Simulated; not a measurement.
## Electronic structure of LuH₂ in real space

Input

```
crystal:
  lattice:
    - [0.0, 2.4959945272, 2.4959945272]
    - [2.4959945272, 0.0, 2.4959945272]
    - [2.4959945272, 2.4959945272, 0.0]
  atoms:
    - { symbol: Lu, position: [0.0, 0.0, 0.0] }
    - { symbol: H, position: [0.25, 0.25, 0.25] }
    - { symbol: H, position: [0.75, 0.75, 0.75] }
basis:
  ecutwfc: 420
kpoints:
  mp_grid: { grid: [14, 14, 14] }
hamiltonian:
  xc: pbesol
scf:
  occupations: { method: fermi_dirac, width: 0.15 }
output:
  forces: true
  stress: true
  eigenvalues: true
  write_density: true
  write_potential: true
  elf: true
  volumetric_format: npy
```

Command:

```sh
dft run input.yaml --threads 2 --pin off --max-ram 5120MiB --backend cpu --events-out ev --progress --plain --runs-dir out
```

Below, planes, directions and counts refer to the conventional cell (a = 4.99 Å, b = 4.99 Å, c = 4.99 Å, α = 90.00°, β = 90.00°, γ = 90.00°).

Space group Fm-3m; changed on purpose from its base cell (volume × 1.02, shape and atoms relaxed); computed without spin polarisation.

Method: DFT PBEsol, scalar-relativistic, plane waves, PAW.

In a PAW calculation such maps are meaningful between the atoms, not at the nuclei.

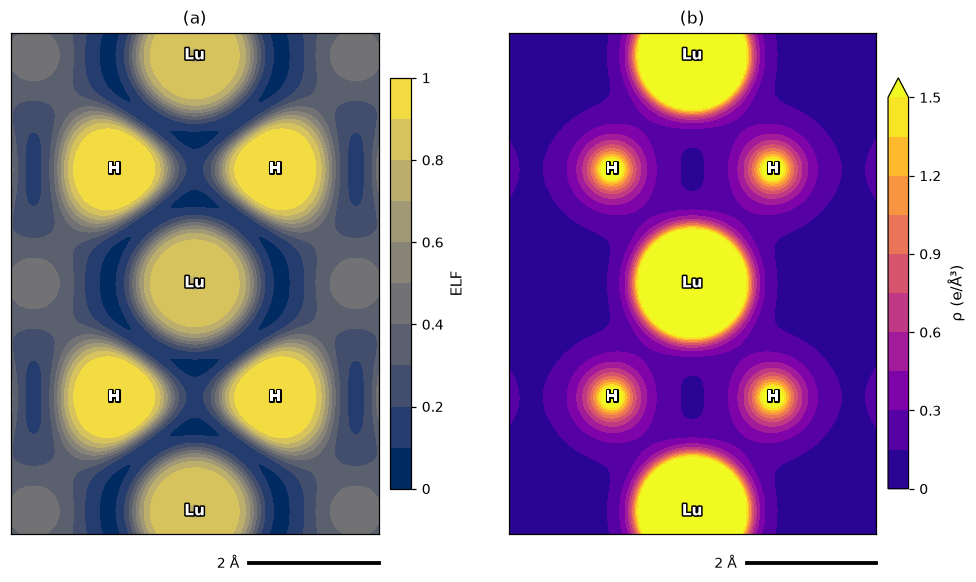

Figure 1. (a) ELF; (b) valence electron density on the (011) plane of the conventional cell.

> Describe what can be read from this map.

- The plane passes through Lu and H nuclei.
- Lu–H (2.16 Å): the density is about 0.41 e/Å³ at the midpoint; the ELF climbs to about 1 towards the hydrogen.
- Between the atoms the lowest density in this plane is 0.07 e/Å³.
- The features right at Lu lie inside the PAW spheres, where the map follows smoothed inner orbitals and isn't to be read closely.

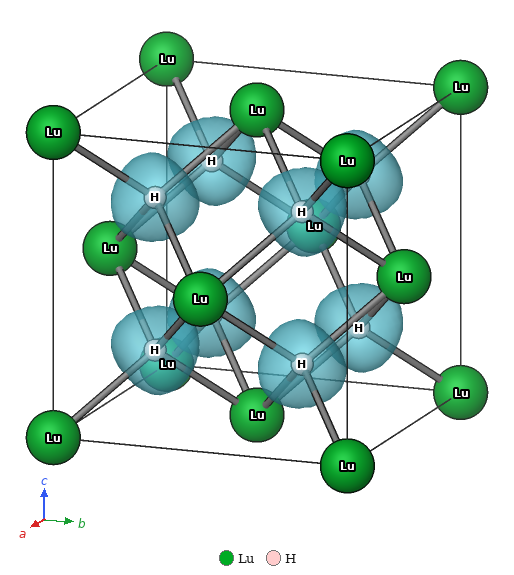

Figure 2. Isosurface of the electron localisation function at 0.8 (cyan), seen at an oblique angle. Only the valence region is drawn (cores and ρ < 0.01 e/Å³ removed). Sticks mark near contacts.

> Identify the bonds, lone pairs and shells in this picture.

The ELF exceeds this value in eight regions around hydrogen nuclei, counted in one cell of 12 atoms. Regions shared between cells count once.

> Does the calculation make it a metal, or give it a gap?

It has no gap at the Fermi level at this level of theory.

Run time: the PBEsol single point behind this (3 atoms in its input) took 7.8 s (wall time) on 2 threads of AMD EPYC (Zen 3), with a peak memory of 0.37 GiB. The host was shared with other jobs. The program was a development build.
